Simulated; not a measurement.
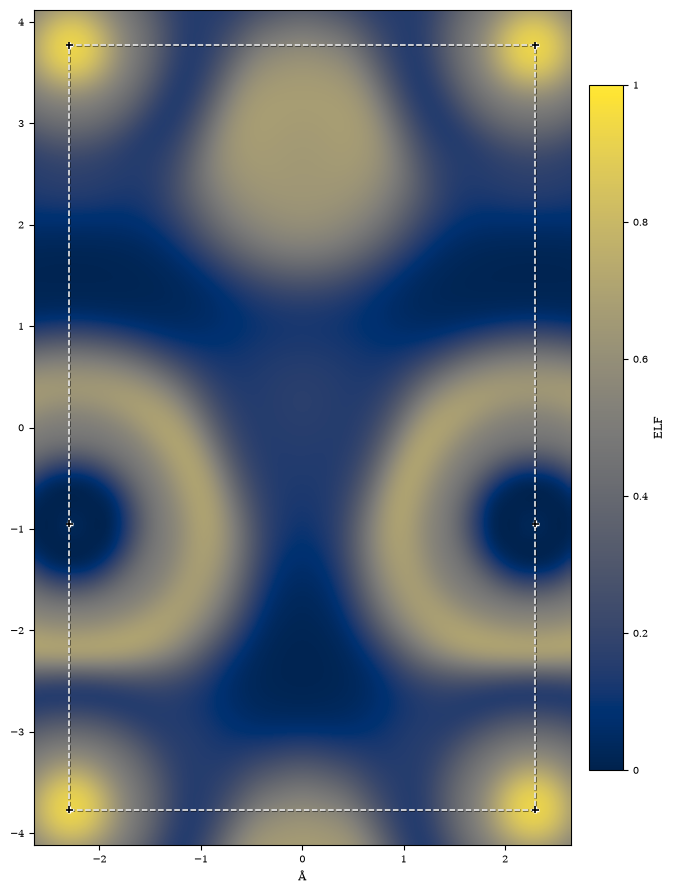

The electron localisation function on a plane through atoms (crosses mark nuclei in the plane).

The calculation used DFT, r2SCAN, PAW with the program's default frozen-core files, scalar-relativistic; relaxation of cell and atoms.

Candidates:
A. CdTe, a = 4.60 Å, b = 4.60 Å, c = 7.54 Å, α = 90.00°, β = 90.00°, γ = 120.00°. Space group P6₃mc; a structure from a database of computed crystals, not necessarily the ambient phase.
B. BeTe, a = 5.52 Å, b = 5.52 Å, c = 5.52 Å, α = 90.00°, β = 90.00°, γ = 90.00°. Space group F-43m; computed pressure about 5 GPa in this cell.

Question: Which system is this?

Answer: Candidate A: CdTe on the (100) plane of the conventional cell, which holds Cd and Te. Cd–Te (2.82 Å): the ELF is about 0.50 at the midpoint.

Of two timed runs behind this (r2SCAN relaxation; inputs of 2 to 4 atoms), the shorter needed 30 s of wall time and the longer 77 s, on one thread of Arm Neoverse N1 or Arm Neoverse V2. The hosts were shared, so the times are rough. The program was a development build.
